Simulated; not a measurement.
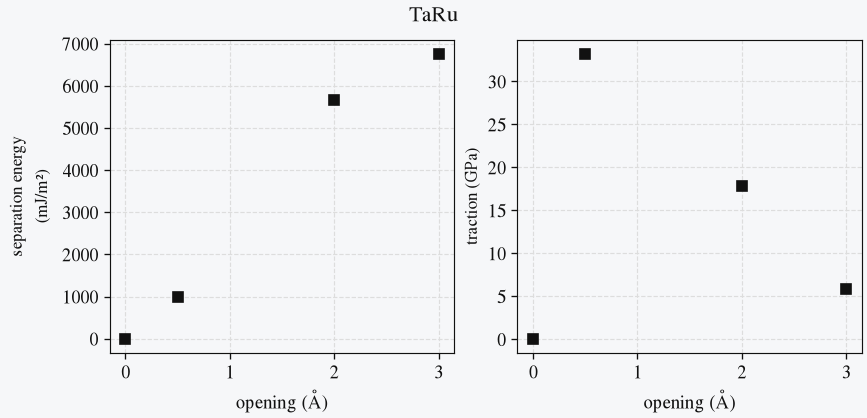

The figure shows the separation energy and traction against opening for TaRu, space group P4/mmm (No. 123).

The given structure:
```
CELL_PARAMETERS angstrom
-3.02346 0.00000 0.00000
0.00000 -3.02346 0.00000
0.00000 0.00000 10.16169
ATOMIC_POSITIONS crystal
Ta 0.50000 0.50000 0.08332
Ta 0.50000 0.50000 0.41665
Ta 0.50000 0.50000 0.74998
Ru 0.00000 0.00000 0.91665
Ru 0.00000 0.00000 0.24998
Ru 0.00000 0.00000 0.58332
```

Calculation: rigid opening of a crystal across a plane by lengthening cell vector c along the normal, one cut a cell, unrelaxed, by plane-wave density functional theory with PAW datasets, free energies less that of the undisturbed cell; scalar-relativistic. Level: PBEsol, no spin polarisation.

wave cutoff 420 eV; k mesh 19×19×6; occupations Gaussian; smearing width 0.15 eV; k shift (0, 0, 0) (mesh steps); start relaxed; height of the cut 0 (fraction of cell vector c).

The point at opening 1.0 Å is left out of the plot. What does the calculation give there?

```tsv
opening (Å)	separation energy (mJ/m²)	traction (GPa)
1.0	2850.6	37.59
```

Timing: 5 of the runs behind this (PBEsol single point; inputs of 6 atoms) took 34 to 88 s of wall time each (median 50 s), on 2 threads of Arm Neoverse V1. Launch command: `dft run input.yaml --threads 2 --pin off --max-ram 5120MiB --backend cpu --events-out ev --progress --plain --runs-dir out`. The hosts were shared, and the program was a development build.
